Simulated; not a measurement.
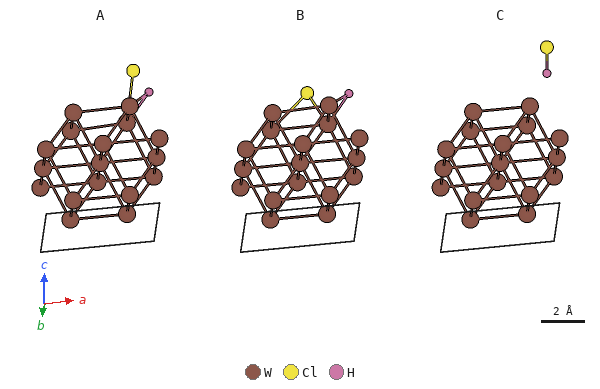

3 geometries from one constrained relaxation of a slab of composition HW12Cl (cut from the Im-3m phase), in shuffled order. Style: ball-and-stick. Shown: the cell of the calculation, outlined in the plane, without the vacuum, from a free direction.

Case: 1 HCl a cell, inverted, over a hollow W-W-W site. The slab is the (1 1 0) face of W with HCl on it. 4 atoms are held fixed.

Method: DFT PBE, scalar-relativistic, plane waves, PAW. Settings: plane-wave cutoff 420 eV; k-point mesh 4 × 4 × 1; occupations gaussian; smearing width 0.1 eV; no spin polarisation; dipole correction; atoms relaxed in a fixed cell; force threshold 0.04 eV/Å; at most 100 steps.

Order the frames from highest to lowest energy.

Answer. C, A, B. They are steps 0, 13, 26, at +2.355 eV per cell of the calculation, +1.515 eV per cell of the calculation relative to the last. The energy falls by 2.355 eV per cell of the calculation in 26 geometry steps. Largest force component left free by the constraints: 1.4 eV/Å at the start, 0.026 eV/Å at the end. The Cl atom moves most: 3.33 Å at 64° to the normal (−c side). By element the largest moves are Cl 3.33 Å, H 1.05 Å, W 0.07 Å. The cell doesn't change. Some distances before and after: Cl–W 5.335 → 2.614 Å, Cl–H 1.283 → 3.271 Å, Cl–W 3.756 → 2.499 Å, H–W 2.786 → 2.046 Å. New near contacts form, among them: Cl–W (3.76 → 2.50 Å), Cl–W (5.34 → 2.61 Å), H–W (2.63 → 1.92 Å), H–W (2.79 → 2.05 Å). Near contacts open, among them: Cl–H (1.28 → 3.27 Å). Bond angles that change, for instance: W–W–W 180.0° → 175.8°, W–W–W 70.5° → 73.7°, W–W–W 180.0° → 176.9°.

Limits of the set-up: the periodic images lie only 5.5 Å apart, so the values are limited by the cell's size.

Cost: the PBE relaxation behind this (14 atoms in its input) took 6 min on 4 threads of Arm Neoverse V2, with a peak memory of 1.7 GiB. Command: `dft run input.yaml --threads 4 --pin off --max-ram 10240MiB --backend cpu --events-out ev --progress --plain --runs-dir out`. The host was shared with other jobs. The program was a development build.
